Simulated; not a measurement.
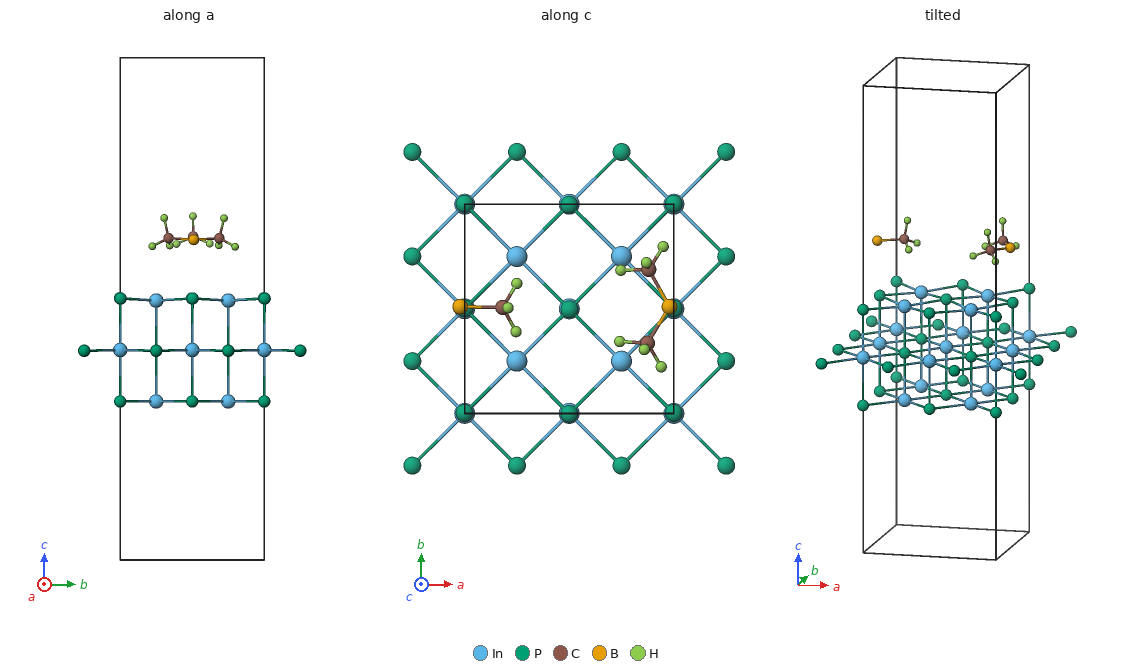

Ball-and-stick representation of a periodic structure, projected along the a axis, along the c axis and slightly off an axis. One simulation cell is outlined, and atoms on its boundary appear in each equivalent place. A few atoms beyond the faces are included.

- The stoichiometry is In12BP12H9C3.
- In the cell are 12 In, 1 B, 12 P, 9 H, 3 C, which makes 1 formula unit.
- The neighbours of C are three H and one B in a distorted tetrahedral arrangement. Around each B lie three C in a trigonal planar arrangement. Every H atom has one C as neighbours.

Provenance: a structure based on an entry of the Crystallography Open Database, from which, or from its relaxed cell, a slab was cut and an adsorbate added. The atoms were relaxed in a fixed cell with DFT PBE+D3(BJ), scalar-relativistic, plane waves, PAW, but for eight held in place.

The PBE+D3(BJ) relaxation behind this (37 atoms in its input) took 22 min of wall time on 4 threads of Intel Xeon Platinum 8488C (Sapphire Rapids), with a peak memory of 5.1 GiB. The host was shared, and the program was a development build.
